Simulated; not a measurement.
Consider this structure.

```cif
data_structure
_symmetry_space_group_name_H-M 'I -4 m 2'
_symmetry_Int_Tables_number 119
_cell_length_a 4.0028
_cell_length_b 4.0028
_cell_length_c 5.5193
_cell_angle_alpha 90.000
_cell_angle_beta 90.000
_cell_angle_gamma 90.000
_cell_volume 88.43
loop_
_atom_site_label
_atom_site_type_symbol
_atom_site_symmetry_multiplicity
_atom_site_Wyckoff_symbol
_atom_site_fract_x
_atom_site_fract_y
_atom_site_fract_z
_atom_site_occupancy
Al1 Al 2 a 0.00000 0.00000 0.00000 1
As1 As 2 d 0.00000 0.50000 0.75000 1
```

Q: Characterise the structure given above.

A: It has the composition AlAs. The symmetry is that of I-4m2 (No. 119), on a body-centred tetragonal lattice. The cell holds 4 atoms (2 Al, 2 As), Z = 2. The neighbours of Al are four As in a tetrahedral arrangement at 2.43 Å. Each As atom has four Al in a tetrahedral arrangement at 2.43 Å around it. The bonds build a three-dimensional framework.

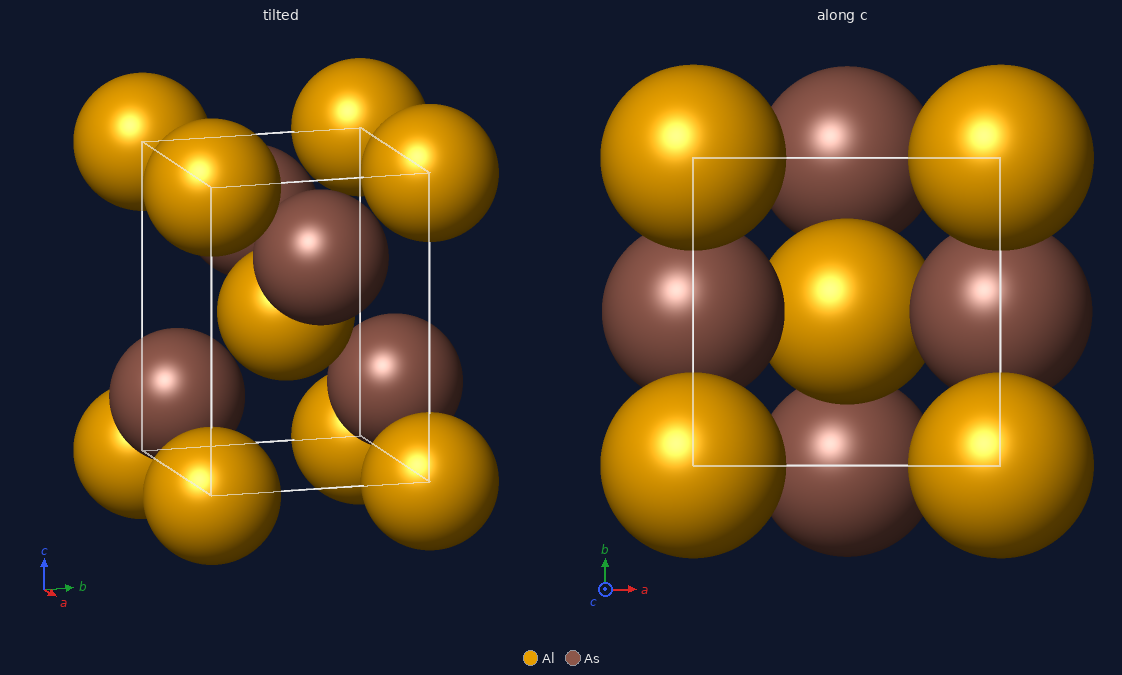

An orthographic space-filling view of the structure, slightly off an axis and along the c axis. Lines trace the edges of the conventional unit cell. Colours: aluminium orange, arsenic brown.

Origin of the cell: a structure as deposited in the Crystallography Open Database. The cell was then strained or its atoms displaced on purpose. A calculation with the program used it as input.

Time and hardware: the PBEsol single point behind this (2 atoms in its input) took 2.2 s (wall time) on one thread (processor not recorded). The program was a development build.
